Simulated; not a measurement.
# Zn₂In₄Te₇: nudged elastic band (part 1 of 3)

Zn₂In₄Te₇ (defect cell, 13 atoms in the cell), computed with DFT with PBEsol, PAW plane waves, no spin polarisation.

The structure derives from an entry of the Crystallography Open Database.

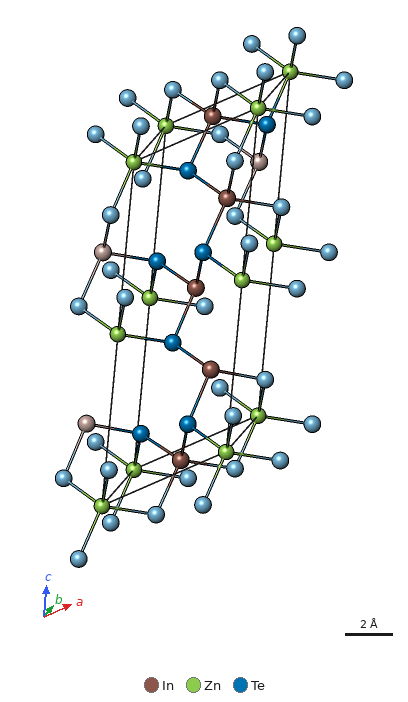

*The structure as given in the input (ball-and-stick view of the cell of the calculation, seen slightly off an axis; neighbours outside the cell are drawn fainter).*

Near neighbours in the crystal (not all of them lie inside the picture): In has 4 Te at 2.65 to 2.69 Å; In has 3 Te at 2.64 to 2.67 Å; Zn has 4 Te at 2.60 to 2.66 Å; Te has 2 In at 2.64 to 2.69 Å and 1 Zn at 2.60 to 2.69 Å; Zn has 3 Te at 2.65 to 2.69 Å.

### Summary

```csv
quantity,value
outcome,converged
"highest image above the start",1.629 eV
"highest image above the end",1.625 eV
electrons treated,188
hardware,"4 threads of Intel Xeon (Sapphire Rapids), 64 GiB of memory available, shared host"
wall time,16 min (CPU time 50 min)
peak memory,2.3 GiB
```

### Remarks

The order of the saddle point was not checked.

### Input
```yaml
crystal:
  lattice:
    - [0.0, 6.145947, -2.5e-07]
    - [6.145947, 0.0, -2.5e-07]
    - [6.1459465, 6.1459465, -12.2878785]
  atoms:
    - { symbol: In, position: [0.50503443, 0.49977033, 0.0002157] }
    - { symbol: In, position: [0.74738804, 0.24440415, 0.2523648] }
    - { symbol: Zn, position: [-0.00050747, -0.0004689, -0.00100541] }
    - { symbol: Te, position: [0.37594482, 0.37611486, 0.37503292] }
    - { symbol: Te, position: [0.62672368, 0.12519451, 0.12516141] }
    - { symbol: Te, position: [0.12083031, 0.62304374, 0.12441748] }
    - { symbol: In, position: [0.49761573, 0.49717236, 0.50255911] }
    - { symbol: In, position: [0.75034261, 0.24854579, 0.74968293] }
    - { symbol: Zn, position: [-0.00044933, -0.00251103, 0.4990771] }
    - { symbol: Te, position: [0.37096688, 0.37385882, 0.87629368] }
    - { symbol: Te, position: [0.62080839, 0.12267173, 0.62594559] }
    - { symbol: Te, position: [0.8758735, 0.87722807, 0.87749158] }
    - { symbol: Te, position: [0.12156787, 0.62642135, 0.62539373] }
kpoints:
  mp_grid: { grid: [3, 3, 1] }
magnetization:
  spin_polarized: false
scf:
  occupations: { method: cold, width: 0.15 }
hamiltonian:
  pseudopotentials: { kind: paw }
  xc: pbesol
basis:
  ecutwfc: 420
neb:
  images: 5
  relax_end_points: true
  climbing: true
  f_tol: 0.1
  max_iterations: 40
  order_check: false
  final_atoms:
    - { symbol: In, position: [0.50503443, 0.49977033, 0.0002157] }
    - { symbol: In, position: [0.74738804, 0.24440415, 0.2523648] }
    - { symbol: Zn, position: [-0.00050747, -0.0004689, -0.00100541] }
    - { symbol: Te, position: [0.37594482, 0.37611486, 0.37503292] }
    - { symbol: Te, position: [0.62672368, 0.12519451, 0.12516141] }
    - { symbol: Te, position: [0.12083031, 0.62304374, 0.12441748] }
    - { symbol: In, position: [0.49761573, 0.49717236, 0.50255911] }
    - { symbol: In, position: [0.75034261, 0.24854579, 0.74968293] }
    - { symbol: Zn, position: [-0.00044933, -0.00251103, 0.4990771] }
    - { symbol: Te, position: [0.37096688, 0.37385882, 0.87629368] }
    - { symbol: Te, position: [0.8712254, 0.86953757, 0.37475286] }
    - { symbol: Te, position: [0.8758735, 0.87722807, 0.87749158] }
    - { symbol: Te, position: [0.12156787, 0.62642135, 0.62539373] }
```

Run as:
```bash
dft run input.yaml --threads 4 --pin off --max-ram 8192MiB --backend cpu --events-out ev --progress --plain --runs-dir out
```

### Log
```
Warning: neb: disabling space-group detection — the band's intermediate images generally break the endpoint symmetry, so no spatial operation reduces the k-mesh or symmetrises the density, except that a semilocal band can use its path's symmetry ahead of convergence; time reversal is kept, so that k and −k are solved as one point where they differ and the mesh holds both, and exact exchange and, on two spinor components, a DFT+U term hold to it where the run has them: on two components no moment then forms, and a state that bears one, which a typed moment (crystal.atoms[].spin; refused beside efield: under a hybrid functional) reaches, can lie lower, under hf by electronvolts; crystal.symmetry.detect: false (a key that needs symmetry detection or time reversal refuses this as the deck is read) with time_reversal: false beside it drops time reversal too
Engine: dft, x86_64-unknown-linux-gnu
Pseudopotentials: kind: paw
Pseudopotential: In, paw, valence charge 13, recommended cutoff 420 eV (normal), In.paw
Pseudopotential: Zn, paw, valence charge 12, recommended cutoff 420 eV (normal), Zn.paw
Pseudopotential: Te, paw, valence charge 16, recommended cutoff 420 eV (normal), Te.paw
Functional definition: PBEsol
  exchange = pbesol_x
  correlation = pbesol_c
parallel-image band execution: 2 concurrent image workers
NEB image 0
Crystal: 13 atoms, lattice volume = 464.146 Å³
Basis set: ecut = 420 eV, 9077 PW (Γ), exchange–correlation on 90×90×216 points (8 copies of the dense FFT grid, shifted against one another)
Bands: 113, of which v1, the nominal top of the filled ones, is band 94 counted from 1 (93 counted from 0)
Symmetry: 1 space group operations
k-points: 5 of 9 (time reversal used)
Non-local potential: In, projectors of the file, l = 0: 2, l = 1: 2, l = 2: 2, l = 3: 2
Non-local potential: Zn, projectors of the file, l = 0: 2, l = 1: 2, l = 2: 3, l = 3: 1
Non-local potential: Te, projectors of the file, l = 0: 2, l = 1: 2, l = 2: 2, l = 3: 2
PAW form: soft (Blöchl's): semilocal exchange-correlation on the pseudo side does not see the compensation charge
PAW frozen core: In, regenerated for the run's functional, and the local potential with it (the file was generated under x = pbe(κ = 0.804, μ = 0.2195149727645171), c = pbe(β = 0.06672455060314922))
PAW frozen core: Zn, regenerated for the run's functional, and the local potential with it (the file was generated under x = pbe(κ = 0.804, μ = 0.2195149727645171), c = pbe(β = 0.06672455060314922))
PAW frozen core: Te, regenerated for the run's functional, and the local potential with it (the file was generated under x = pbe(κ = 0.804, μ = 0.2195149727645171), c = pbe(β = 0.06672455060314922))
PAW one-centre angular grid: In, 590 points (default); XC on 64 Gauss nodes
PAW one-centre angular grid: Zn, 590 points (default); XC on 64 Gauss nodes
PAW one-centre angular grid: Te, 590 points (default); XC on 64 Gauss nodes
Initial density: superposition of atomic densities (neutral atoms: chi_scale 0, normalization atom), corrected by the library's trained network
Initial wavefunctions: pseudopotential atomic-orbital guess
Functional: x = pbesol(κ = 0.804, μ = 0.12345679012345678), c = pbesol(β = 0.046)
SCF iter   1: F=—  HF=-76974.157404 eV  |F-HF|=—  |Δ(HF+E_count)|=         —  Δρ=2.94e-3  dr2=1.03e-1  ethr=1.77e-3  ⟨swp⟩=6.6  Hψ=2347  notcnv=0
preconditioner: auto → Resta (q_TF=auto, 2.347 Å⁻¹)  ε∞=3.4  [insulator: Δε(μ)=0.439 eV  Ē_g=12.094 eV  σ=0.150 eV  W_gap=1.00  n_scr=116 (ndim 8)  ℏωp=18.7 eV  f_vac=0.131  D(μ)=0.00/eV (n_scr^D=0)  ε∞_Penn≈3.4]
SCF iter   2: F=—  HF=-76974.081376 eV  |F-HF|=—  |Δ(HF+E_count)|=   2.29e-2  S|Δr|=   1.50e-1  Δρ=1.35e-3  dr2=1.72e-2  ethr=5.49e-5  ⟨swp⟩=2.0  Hψ=802  notcnv=0
SCF iter   3: F=—  HF=-76974.055635 eV  |F-HF|=—  |Δ(HF+E_count)|=   2.55e-3  S|Δr|=   6.77e-2  Δρ=8.12e-4  dr2=4.41e-3  ethr=9.13e-6  ⟨swp⟩=2.0  Hψ=751  notcnv=0
SCF iter   4: F=—  HF=-76974.044112 eV  |F-HF|=—  |Δ(HF+E_count)|=   5.89e-4  S|Δr|=   3.17e-2  Δρ=3.70e-4  dr2=8.97e-4  ethr=2.35e-6  ⟨swp⟩=2.0  Hψ=670  notcnv=0
SCF iter   5: F=—  HF=-76974.038440 eV  |F-HF|=—  |Δ(HF+E_count)|=   7.16e-5  S|Δr|=   1.65e-2  Δρ=1.32e-4  dr2=1.76e-4  ethr=4.77e-7  ⟨swp⟩=2.0  Hψ=696  notcnv=0
SCF iter   6: F=—  HF=-76974.035556 eV  |F-HF|=—  |Δ(HF+E_count)|=   2.66e-5  S|Δr|=   8.53e-3  Δρ=4.95e-5  dr2=1.83e-5  ethr=9.38e-8  ⟨swp⟩=2.0  Hψ=736  notcnv=0
SCF iter   7: F=—  HF=-76974.035665 eV  |F-HF|=—  |Δ(HF+E_count)|=   4.27e-5  S|Δr|=   3.63e-4  Δρ=4.16e-5  dr2=9.02e-6  ethr=9.71e-9  ⟨swp⟩=3.0  Hψ=1235  notcnv=0
SCF iter   8: F=—  HF=-76974.035457 eV  |F-HF|=—  |Δ(HF+E_count)|=   8.19e-6  S|Δr|=   6.02e-4  Δρ=1.39e-5  dr2=1.31e-6  ethr=4.80e-9  ⟨swp⟩=2.0  Hψ=670  notcnv=0
SCF iter   9: F=—  HF=-76974.035543 eV  |F-HF|=—  |Δ(HF+E_count)|=   4.57e-6  S|Δr|=   2.46e-4  Δρ=5.31e-6  dr2=2.86e-7  ethr=6.95e-10  ⟨swp⟩=2.8  Hψ=1057  notcnv=0
SCF iter  10: F=-76974.035571 eV  HF=-76974.035570 eV  |F-HF|=2.02e-8  |Δ(HF+E_count)|=   1.63e-7  S|Δr|=   7.93e-5  Δρ=2.55e-6  dr2=7.20e-8  ethr=5.32e-11  ⟨swp⟩=5.0  Hψ=1785  notcnv=0
Mixer restart at iter 10: flushing history
SCF iter  11: F=—  HF=-76974.432504 eV  |F-HF|=—  |Δ(HF+E_count)|=         —  Δρ=2.39e-4  dr2=1.47e-3  ethr=3.83e-11  ⟨swp⟩=2.0  Hψ=758  notcnv=0  defer=55
SCF iter  12: F=—  HF=-76974.432317 eV  |F-HF|=—  |Δ(HF+E_count)|=   1.88e-4  S|Δr|=   1.88e-7  Δρ=1.32e-4  dr2=3.53e-4  ethr=3.83e-11  ⟨swp⟩=6.4  Hψ=1862  notcnv=0  defer=55
SCF iter  13: F=—  HF=-76974.432260 eV  |F-HF|=—  |Δ(HF+E_count)|=   5.72e-5  S|Δr|=   2.16e-8  Δρ=4.84e-5  dr2=4.00e-5  ethr=3.83e-11  ⟨swp⟩=4.4  Hψ=1692  notcnv=0  defer=55
SCF iter  14: F=—  HF=-76974.432258 eV  |F-HF|=—  |Δ(HF+E_count)|=   2.00e-6  S|Δr|=   3.12e-8  Δρ=3.57e-5  dr2=1.74e-5  ethr=3.83e-11  ⟨swp⟩=4.0  Hψ=1427  notcnv=0  defer=55
SCF iter  15: F=—  HF=-76974.432255 eV  |F-HF|=—  |Δ(HF+E_count)|=   2.96e-6  S|Δr|=   4.02e-9  Δρ=1.20e-5  dr2=1.32e-6  ethr=3.83e-11  ⟨swp⟩=4.0  Hψ=1219  notcnv=0  defer=55
SCF iter  16: F=—  HF=-76974.432255 eV  |F-HF|=—  |Δ(HF+E_count)|=   1.24e-7  S|Δr|=  7.00e-10  Δρ=4.22e-6  dr2=1.57e-7  ethr=3.83e-11  ⟨swp⟩=2.8  Hψ=984  notcnv=0  defer=55
SCF iter  17: F=-76974.432255 eV  HF=-76974.432255 eV  |F-HF|=4.23e-9  |Δ(HF+E_count)|=   1.35e-7  S|Δr|=  1.88e-11  Δρ=2.24e-6  dr2=2.90e-8  ethr=3.83e-11  ⟨swp⟩=4.0  Hψ=1720  notcnv=0
SCF 1 converged in 17 iterations: F = -76974.432255 eV  dr2 = 2.90e-8
  greatest PAW one-centre occupation: 0.998 electrons in one spin orbital (limit 2), on the Te atom at site 4 (counted from 0), in its partial waves of l = 2
NSCF: frozen V_eff on 5 k-points
NEB image 6
SCF iter   1: F=—  HF=-76974.435209 eV  |F-HF|=—  |Δ(HF+E_count)|=         —  Δρ=3.01e-3  dr2=1.06e-1  ethr=1.77e-3  ⟨swp⟩=6.8  Hψ=2364  notcnv=0
preconditioner: auto → Resta (q_TF=auto, 2.347 Å⁻¹)  ε∞=3.4  [insulator: Δε(μ)=0.589 eV  Ē_g=12.103 eV  σ=0.150 eV  W_gap=1.00  n_scr=116 (ndim 8)  ℏωp=18.7 eV  f_vac=0.132  D(μ)=-0.00/eV (n_scr^D=0)  ε∞_Penn≈3.4]
SCF iter   2: F=—  HF=-76974.385793 eV  |F-HF|=—  |Δ(HF+E_count)|=   2.54e-2  S|Δr|=   6.83e-2  Δρ=1.34e-3  dr2=1.57e-2  ethr=5.66e-5  ⟨swp⟩=2.0  Hψ=809  notcnv=0
SCF iter   3: F=—  HF=-76974.380757 eV  |F-HF|=—  |Δ(HF+E_count)|=   2.10e-3  S|Δr|=   8.52e-3  Δρ=7.76e-4  dr2=4.20e-3  ethr=8.34e-6  ⟨swp⟩=2.0  Hψ=747  notcnv=0
SCF iter   4: F=—  HF=-76974.375979 eV  |F-HF|=—  |Δ(HF+E_count)|=   4.02e-4  S|Δr|=   1.27e-2  Δρ=3.49e-4  dr2=8.29e-4  ethr=2.24e-6  ⟨swp⟩=2.0  Hψ=667  notcnv=0
SCF iter   5: F=—  HF=-76974.374708 eV  |F-HF|=—  |Δ(HF+E_count)|=   1.02e-4  S|Δr|=   3.93e-3  Δρ=1.30e-4  dr2=1.62e-4  ethr=4.41e-7  ⟨swp⟩=2.0  Hψ=667  notcnv=0
SCF iter   6: F=—  HF=-76974.374297 eV  |F-HF|=—  |Δ(HF+E_count)|=   7.17e-5  S|Δr|=   1.45e-3  Δρ=5.21e-5  dr2=2.02e-5  ethr=8.60e-8  ⟨swp⟩=2.0  Hψ=693  notcnv=0
SCF iter   7: F=—  HF=-76974.374086 eV  |F-HF|=—  |Δ(HF+E_count)|=   3.89e-5  S|Δr|=   5.25e-4  Δρ=3.73e-5  dr2=1.63e-5  ethr=1.07e-8  ⟨swp⟩=2.0  Hψ=699  notcnv=0
SCF iter   8: F=—  HF=-76974.374193 eV  |F-HF|=—  |Δ(HF+E_count)|=   1.74e-6  S|Δr|=   3.03e-4  Δρ=1.01e-5  dr2=9.82e-7  ethr=8.65e-9  ⟨swp⟩=2.0  Hψ=694  notcnv=0
SCF iter   9: F=—  HF=-76974.374234 eV  |F-HF|=—  |Δ(HF+E_count)|=   2.20e-7  S|Δr|=   1.15e-4  Δρ=5.04e-6  dr2=2.47e-7  ethr=5.22e-10  ⟨swp⟩=2.0  Hψ=1007  notcnv=0
SCF iter  10: F=-76974.374222 eV  HF=-76974.374222 eV  |F-HF|=2.44e-8  |Δ(HF+E_count)|=   1.80e-7  S|Δr|=   3.32e-5  Δρ=3.32e-6  dr2=6.51e-8  ethr=5.32e-11  ⟨swp⟩=5.0  Hψ=1977  notcnv=0
Mixer restart at iter 10: flushing history
SCF iter  11: F=—  HF=-76974.470860 eV  |F-HF|=—  |Δ(HF+E_count)|=         —  Δρ=5.83e-5  dr2=7.77e-5  ethr=3.46e-11  ⟨swp⟩=2.0  Hψ=727  notcnv=0  defer=58
SCF iter  12: F=—  HF=-76974.470849 eV  |F-HF|=—  |Δ(HF+E_count)|=   1.02e-5  S|Δr|=   3.46e-8  Δρ=3.02e-5  dr2=1.98e-5  ethr=3.46e-11  ⟨swp⟩=4.4  Hψ=1459  notcnv=0  defer=58
SCF iter  13: F=—  HF=-76974.470847 eV  |F-HF|=—  |Δ(HF+E_count)|=   2.68e-6  S|Δr|=   1.91e-9  Δρ=1.28e-5  dr2=4.36e-6  ethr=3.46e-11  ⟨swp⟩=3.8  Hψ=1292  notcnv=0  defer=58
SCF iter  14: F=—  HF=-76974.470846 eV  |F-HF|=—  |Δ(HF+E_count)|=   3.16e-7  S|Δr|=   1.68e-9  Δρ=6.84e-6  dr2=1.46e-6  ethr=3.46e-11  ⟨swp⟩=3.0  Hψ=1096  notcnv=0  defer=58
SCF iter  15: F=-76974.470846 eV  HF=-76974.470846 eV  |F-HF|=1.05e-8  |Δ(HF+E_count)|=   1.70e-7  S|Δr|=   5.73e-9  Δρ=2.50e-6  dr2=6.84e-8  ethr=3.46e-11  ⟨swp⟩=3.0  Hψ=1923  notcnv=0
SCF 2 converged in 15 iterations: F = -76974.470846 eV  dr2 = 6.84e-8
[... from here on the iterations of each SCF are left out, up to the last one ...]
NSCF: frozen V_eff on 5 k-points
NEB end point (image 0): max|allowed force component| = 1.771e0 eV/Å (the criterion of neb.relax_end_points is 2.000e-2)
NEB end point (image 6): max|allowed force component| = 1.741e0 eV/Å (the criterion of neb.relax_end_points is 2.000e-2)
NEB image 0, for its relaxation
Initial density: handed on by an earlier stage of this run
Initial wavefunctions: those handed on with the density
preconditioner: auto → Resta (q_TF=auto, 2.347 Å⁻¹)  ε∞=3.4  [insulator: Δε(μ)=0.410 eV  Ē_g=12.138 eV  σ=0.150 eV  W_gap=1.00  n_scr=116 (ndim 8)  ℏωp=18.7 eV  f_vac=0.120  D(μ)=0.00/eV (n_scr^D=0)  ε∞_Penn≈3.4]
SCF 3 converged in 14 iterations: F = -76974.432255 eV  dr2 = 4.03e-8
NEB image 0, for its relaxation
preconditioner: auto → Resta (q_TF=auto, 2.347 Å⁻¹)  ε∞=3.5  [insulator: Δε(μ)=0.515 eV  Ē_g=11.921 eV  σ=0.150 eV  W_gap=1.00  n_scr=116 (ndim 8)  ℏωp=18.7 eV  f_vac=0.097  D(μ)=-0.00/eV (n_scr^D=0)  ε∞_Penn≈3.5]
SCF 4 converged in 15 iterations: F = -76976.008784 eV  dr2 = 7.69e-8
NEB image 0, for its relaxation
preconditioner: auto → Resta (q_TF=auto, 2.347 Å⁻¹)  ε∞=3.5  [insulator: Δε(μ)=0.727 eV  Ē_g=11.791 eV  σ=0.150 eV  W_gap=1.00  n_scr=116 (ndim 8)  ℏωp=18.7 eV  f_vac=0.089  D(μ)=0.00/eV (n_scr^D=0)  ε∞_Penn≈3.5]
SCF 5 converged in 11 iterations: F = -76976.446627 eV  dr2 = 8.89e-8
NEB image 0, for its relaxation
preconditioner: auto → Resta (q_TF=auto, 2.347 Å⁻¹)  ε∞=3.5  [insulator: Δε(μ)=0.842 eV  Ē_g=11.777 eV  σ=0.150 eV  W_gap=1.00  n_scr=116 (ndim 8)  ℏωp=18.7 eV  f_vac=0.090  D(μ)=-0.00/eV (n_scr^D=0)  ε∞_Penn≈3.5]
SCF 6 converged in 11 iterations: F = -76976.631240 eV  dr2 = 1.70e-8
NEB image 0, for its relaxation
preconditioner: auto → Resta (q_TF=auto, 2.347 Å⁻¹)  ε∞=3.5  [insulator: Δε(μ)=0.871 eV  Ē_g=11.758 eV  σ=0.150 eV  W_gap=1.00  n_scr=116 (ndim 8)  ℏωp=18.7 eV  f_vac=0.091  D(μ)=0.00/eV (n_scr^D=0)  ε∞_Penn≈3.5]
SCF 7 converged in 11 iterations: F = -76976.843117 eV  dr2 = 1.21e-8
NEB image 0, for its relaxation
preconditioner: auto → Resta (q_TF=auto, 2.347 Å⁻¹)  ε∞=3.5  [insulator: Δε(μ)=0.942 eV  Ē_g=11.778 eV  σ=0.150 eV  W_gap=1.00  n_scr=116 (ndim 8)  ℏωp=18.7 eV  f_vac=0.099  D(μ)=0.00/eV (n_scr^D=0)  ε∞_Penn≈3.5]
SCF 8 converged in 11 iterations: F = -76976.923039 eV  dr2 = 1.10e-9
NEB image 0, for its relaxation
preconditioner: auto → Resta (q_TF=auto, 2.347 Å⁻¹)  ε∞=3.5  [insulator: Δε(μ)=1.041 eV  Ē_g=11.786 eV  σ=0.150 eV  W_gap=1.00  n_scr=116 (ndim 8)  ℏωp=18.7 eV  f_vac=0.105  D(μ)=-0.00/eV (n_scr^D=0)  ε∞_Penn≈3.5]
SCF 9 converged in 11 iterations: F = -76976.942143 eV  dr2 = 4.19e-9
NEB image 0, for its relaxation
preconditioner: auto → Resta (q_TF=auto, 2.347 Å⁻¹)  ε∞=3.5  [insulator: Δε(μ)=1.027 eV  Ē_g=11.800 eV  σ=0.150 eV  W_gap=1.00  n_scr=116 (ndim 8)  ℏωp=18.7 eV  f_vac=0.107  D(μ)=0.00/eV (n_scr^D=0)  ε∞_Penn≈3.5]
SCF 10 converged in 10 iterations: F = -76976.982545 eV  dr2 = 4.81e-9
NEB image 0, for its relaxation
preconditioner: auto → Resta (q_TF=auto, 2.347 Å⁻¹)  ε∞=3.5  [insulator: Δε(μ)=0.980 eV  Ē_g=11.790 eV  σ=0.150 eV  W_gap=1.00  n_scr=116 (ndim 8)  ℏωp=18.7 eV  f_vac=0.107  D(μ)=-0.00/eV (n_scr^D=0)  ε∞_Penn≈3.5]
SCF 11 converged in 10 iterations: F = -76976.974170 eV  dr2 = 2.14e-9
NEB image 0, for its relaxation
preconditioner: auto → Resta (q_TF=auto, 2.347 Å⁻¹)  ε∞=3.5  [insulator: Δε(μ)=1.023 eV  Ē_g=11.793 eV  σ=0.150 eV  W_gap=1.00  n_scr=116 (ndim 8)  ℏωp=18.7 eV  f_vac=0.107  D(μ)=-0.00/eV (n_scr^D=0)  ε∞_Penn≈3.5]
SCF 12 converged in 10 iterations: F = -76976.984844 eV  dr2 = 1.17e-9
NEB image 0
preconditioner: auto → Resta (q_TF=auto, 2.347 Å⁻¹)  ε∞=3.5  [insulator: Δε(μ)=1.020 eV  Ē_g=11.791 eV  σ=0.150 eV  W_gap=1.00  n_scr=116 (ndim 8)  ℏωp=18.7 eV  f_vac=0.107  D(μ)=0.00/eV (n_scr^D=0)  ε∞_Penn≈3.5]
SCF 13 converged in 4 iterations: F = -76976.984844 eV  dr2 = 1.07e-10
NSCF: frozen V_eff on 5 k-points
NEB end point (image 0): relaxed in 114 SCF iterations, 2.552589 eV lower, largest move of an atom 0.852 Å; not tested for a saddle point
NEB image 6, for its relaxation
preconditioner: auto → Resta (q_TF=auto, 2.347 Å⁻¹)  ε∞=3.4  [insulator: Δε(μ)=0.552 eV  Ē_g=12.145 eV  σ=0.150 eV  W_gap=1.00  n_scr=116 (ndim 8)  ℏωp=18.7 eV  f_vac=0.121  D(μ)=0.00/eV (n_scr^D=0)  ε∞_Penn≈3.4]
SCF 14 converged in 11 iterations: F = -76974.470846 eV  dr2 = 7.07e-8
NEB image 6, for its relaxation
preconditioner: auto → Resta (q_TF=auto, 2.347 Å⁻¹)  ε∞=3.5  [insulator: Δε(μ)=0.669 eV  Ē_g=11.928 eV  σ=0.150 eV  W_gap=1.00  n_scr=116 (ndim 8)  ℏωp=18.7 eV  f_vac=0.098  D(μ)=-0.00/eV (n_scr^D=0)  ε∞_Penn≈3.5]
SCF 15 converged in 14 iterations: F = -76976.052563 eV  dr2 = 7.89e-8
NEB image 6, for its relaxation
preconditioner: auto → Resta (q_TF=auto, 2.347 Å⁻¹)  ε∞=3.5  [insulator: Δε(μ)=0.841 eV  Ē_g=11.795 eV  σ=0.150 eV  W_gap=1.00  n_scr=116 (ndim 8)  ℏωp=18.7 eV  f_vac=0.090  D(μ)=0.00/eV (n_scr^D=0)  ε∞_Penn≈3.5]
SCF 16 converged in 11 iterations: F = -76976.495565 eV  dr2 = 1.94e-8
NEB image 6, for its relaxation
preconditioner: auto → Resta (q_TF=auto, 2.347 Å⁻¹)  ε∞=3.5  [insulator: Δε(μ)=0.937 eV  Ē_g=11.783 eV  σ=0.150 eV  W_gap=1.00  n_scr=116 (ndim 8)  ℏωp=18.7 eV  f_vac=0.092  D(μ)=0.00/eV (n_scr^D=0)  ε∞_Penn≈3.5]
SCF 17 converged in 11 iterations: F = -76976.631060 eV  dr2 = 6.34e-9
NEB image 6, for its relaxation
preconditioner: auto → Resta (q_TF=auto, 2.347 Å⁻¹)  ε∞=3.5  [insulator: Δε(μ)=0.975 eV  Ē_g=11.760 eV  σ=0.150 eV  W_gap=1.00  n_scr=116 (ndim 8)  ℏωp=18.7 eV  f_vac=0.093  D(μ)=0.00/eV (n_scr^D=0)  ε∞_Penn≈3.5]
SCF 18 converged in 11 iterations: F = -76976.833986 eV  dr2 = 2.18e-8
NEB image 6, for its relaxation
preconditioner: auto → Resta (q_TF=auto, 2.347 Å⁻¹)  ε∞=3.5  [insulator: Δε(μ)=1.049 eV  Ē_g=11.775 eV  σ=0.150 eV  W_gap=1.00  n_scr=116 (ndim 8)  ℏωp=18.7 eV  f_vac=0.099  D(μ)=-0.00/eV (n_scr^D=0)  ε∞_Penn≈3.5]
SCF 19 converged in 12 iterations: F = -76976.941382 eV  dr2 = 4.65e-9
```
